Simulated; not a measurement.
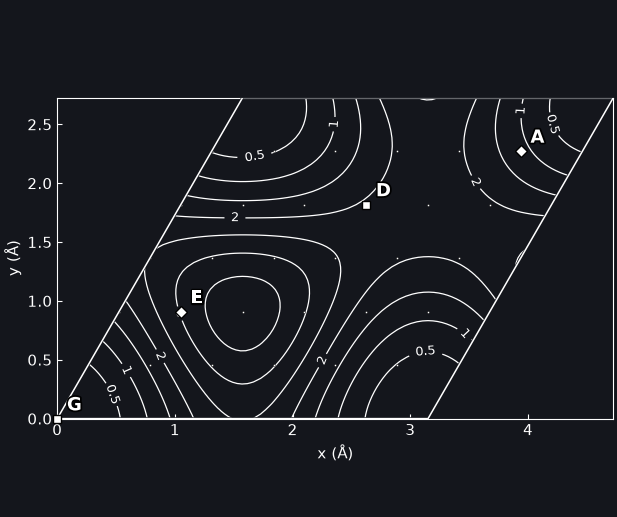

GaN (F-43m, No. 216; 12 atoms in the cell). Gamma surface: rigid slide across a plane, one fault a cell; the plane is (1 −1 1) of the conventional cell, and the faces at the cut hold N and Ga. Places are given modulo a cell vector. The map is drawn in real space over the plane of the slide. Nothing is relaxed (rigid halves, spacing across the cut fixed). The grid has 6 × 6 points; 10 points were computed and 26 follow by symmetry. Energies: J/m², counted from the lowest grid point. Method: DFT LDA, scalar-relativistic, plane waves, PAW. Settings: cutoff 520 eV, k-mesh 10×10×2 in the order of the run's cell vectors, gaussian smearing 0.05 eV, no spin polarisation.

The picture shows contour lines labelled in J/m², dots at the grid points, the outline of one cell of the plane, lettered points. Between grid points the surface is interpolated.

Is A the lowest point of the computed grid?

Answer. No. A lies 1.16 J/m² above the lowest grid point, which is at (0/6, 0/6) of the cell vectors.

Rank the lettered points by energy, lowest first.

Answer. G (0.00 J/m²), A (1.16 J/m²), D (2.06 J/m²), E (3.04 J/m²).

PAW datasets: the set soft_1.

Cost: the run behind this (12 atoms in its input) took 17 min on 2 threads of Arm Neoverse N1. Launch command: `dft run input.yaml --threads 2 --pin off --max-ram 4096MiB --backend cpu --events-out ev --progress --plain --runs-dir out`. The host was shared, so the time is rough. The program was a development build.
